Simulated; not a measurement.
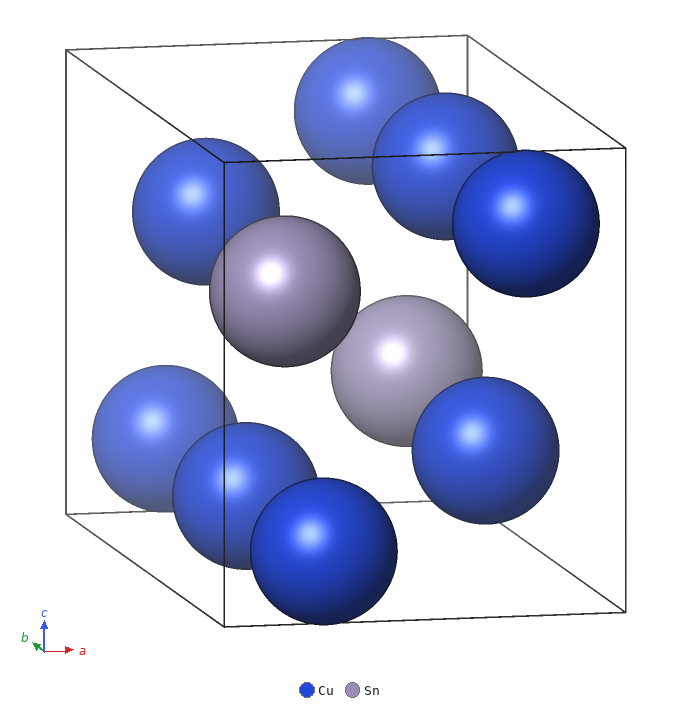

The image is a spheres-only drawing of a crystal, viewed slightly off an axis. The parallelepiped is the conventional unit cell.

Lattice: a = 4.24 Å, b = 5.44 Å, c = 4.80 Å, α = 90.00°, β = 91.72°, γ = 90.00°.

Formula?

Answer. Cu$_{3}$Sn. The cell holds 6 Cu, 2 Sn, counting shared atoms by their share.

State the space group and its number.

Answer. P2_1/m (No. 11), with Cu on 2e, Cu on 4f and Sn on 2e.

It goes back to a structure based on an entry of the Crystallography Open Database. Later steps of the study changed the cell or its atoms. The atoms were relaxed in a fixed cell with DFT PBEsol, scalar-relativistic, plane waves, PAW.

The PBEsol relaxation behind this (8 atoms in its input) took 97 s of wall time on 2 threads of Arm Neoverse V2, with a peak memory of 1.3 GiB. The host was shared with other jobs. The program was a development build.
